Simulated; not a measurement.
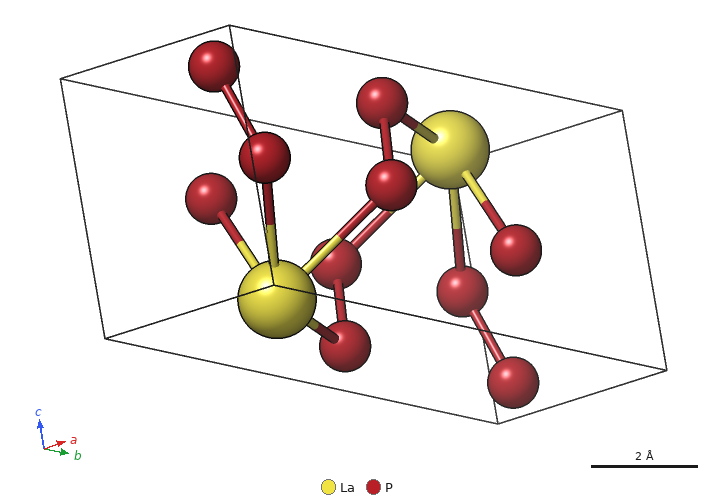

Structure drawing (ball-and-stick), viewed from a general direction. The frame is the conventional unit cell; atoms at its boundary are shown with their periodic copies.

Edges and angles: a = 5.04 Å, b = 9.70 Å, c = 5.56 Å, α = 90.00°, β = 103.84°, γ = 90.00°.

Connected in the drawing: La–P up to 3.88 Å, P–P up to 2.48 Å (cut-off distances).

Question: Which compound is drawn?

Answer: LaP$_{5}$. The cell holds 2 La, 10 P, counting shared atoms by their share.

Question: Determine the space group.

Answer: P2_1/m (No. 11), with La on 2e, P on 2e, P on 4f and P on 4f.

The initial geometry was a structure as deposited in the Crystallography Open Database. It was relaxed at fixed volume with DFT r2SCAN, scalar-relativistic, plane waves, PAW.

Cost: the r2SCAN fixed-volume relaxation behind this (12 atoms in its input) needed 3.3 min (wall time) on 4 threads of Arm Neoverse V2, with a peak memory of 1.7 GiB. The host was shared, and the program was a development build.
